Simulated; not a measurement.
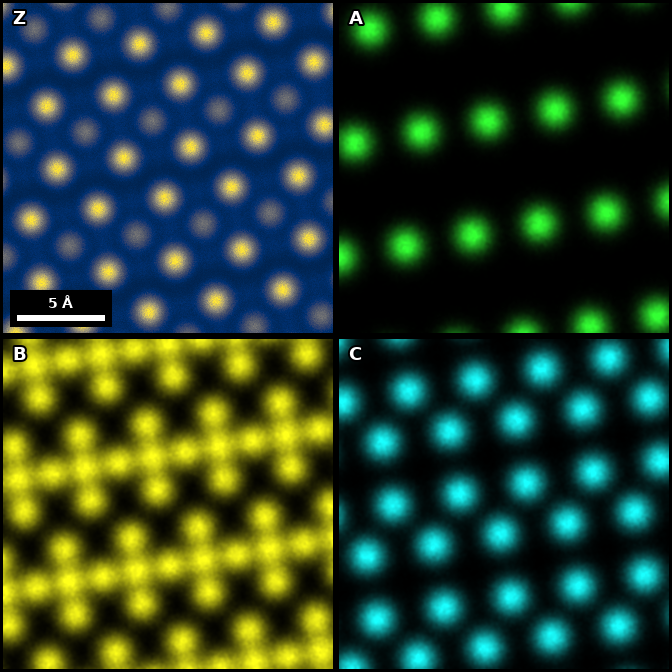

Sr₂TiO₄ (I4/mmm, No. 139) along [100]. Panel Z: Simulated incoherent Z contrast: every atom adds Z^1.8 spread by a probe of 1.22 Å full width; channelling and multiple scattering are left out. Shot noise was added. The other panels are simulated element maps (the number of atoms of one element along the beam, blurred by 1.6 Å, with counting noise; each on its own scale, no channelling). Structure used: the input geometry of an electronic-structure calculation (not necessarily at equilibrium).

```
Sr Ti O
1.0
     3.88400    0.00000    0.00000
     0.00000    3.88400    0.00000
     0.00000    0.00000   12.60000
Sr Ti O
4 2 8
Direct
  0.00000 0.00000 0.35500
  0.50000 0.50000 0.14500
  0.50000 0.50000 0.85500
  0.00000 0.00000 0.64500
  0.00000 0.00000 0.00000
  0.50000 0.50000 0.50000
  0.00000 0.50000 0.00000
  0.50000 0.00000 0.00000
  0.00000 0.00000 0.15200
  0.50000 0.50000 0.34800
  0.50000 0.00000 0.50000
  0.00000 0.50000 0.50000
  0.50000 0.50000 0.65200
  0.00000 0.00000 0.84800
```

Which element does each lettered map show?

Answer. A: Ti, B: O, C: Sr. The projected cell (3.88 × 6.59 Å, 107°) holds 6 columns: 3 of O, 2 of Sr and 1 of Ti + O. Columns shared by several elements: Ti + O.

Cost: the calculation behind this (7 atoms in its input) took 22 s (wall time) on 2 threads (processor not recorded). Command: `dft run input.yaml --threads 2 --pin off --max-ram 5120MiB --backend cpu --events-out ev --progress --plain --runs-dir out`. The program was a development build.
